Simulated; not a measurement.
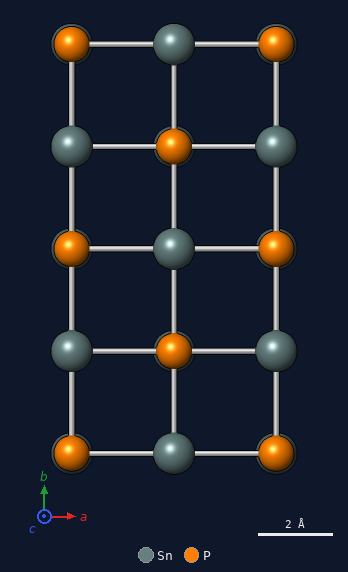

This is the input geometry for a relaxation of solid SnP (set up in Fm-3m). Style: ball-and-stick. Shown: the conventional cell (4 times the calculation's cell), repeated 1 × 2 × 1 with one cell outlined, along the c axis. Lengths and directions refer to the drawn axes.

The run lets cell and atoms move.

Theory: Kohn-Sham DFT of a periodic cell, PBE0, SPMS NC.

Input
```yaml
crystal:
  lattice:
    - [0.0, 2.7793363473, 2.7793363473]
    - [2.7793363473, 0.0, 2.7793363473]
    - [2.7793363473, 2.7793363473, 0.0]
  atoms:
    - { symbol: Sn, position: [0.5, 0.5, 0.5] }
    - { symbol: P, position: [0.0, 0.0, 0.0] }
hamiltonian:
  xc: pbe0
  pseudopotentials: { kind: nc, source: spms }
kpoints:
  mp_grid: { grid: [5, 5, 5] }
scf:
  occupations: { method: gaussian, width: 0.1 }
output:
  forces: true
  stress: true
  write_density: true
  write_potential: true
  elf: true
  volumetric_format: npy
relax:
  f_tol: 0.01
  max_steps: 40
  cell: { stress_tol: 0.05 }
```

Command:
```bash
dft run input.yaml --threads 1 --pin off --max-ram 2560MiB --backend cpu --events-out ev --progress --plain --runs-dir out
```

Question: What does the optimiser find from here?

Answer: Over 3 accepted moves (6 points after the start) the energy falls by 16.7 meV per cell of the calculation. All forces vanish by symmetry, so only the cell relaxes. Pressure: −3.16 GPa at the start and 0.00 GPa at the end. The line search rejected the trial step at point 1 of the run. The SCF was repeated twice at an unchanged geometry on a basis and grid sized afresh for the cell, which shifted the energy by 1.5 meV per cell of the calculation at most. No atom moves by more than 0.005 Å relative to the cell. The volume changes by −3.7 %, with a = b = c 5.559 → 5.488 Å (−1.3 %). Some distances before and after: P–Sn 2.779 → 2.744 Å. The space group stays Fm-3m (No. 225).

The end point in the same view:

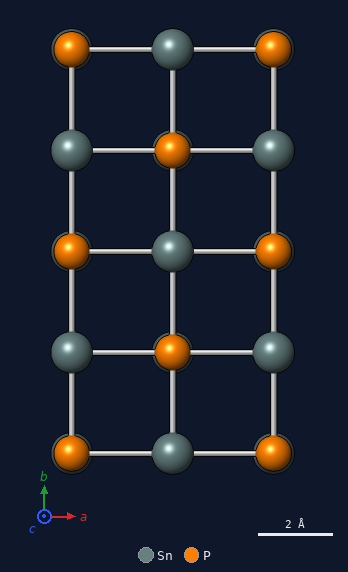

The PBE0 cell relaxation behind this (2 atoms in its input) took 58 s (wall time) on one thread of Intel Xeon Platinum 8488C (Sapphire Rapids). The host was shared with other jobs. The program was a development build.
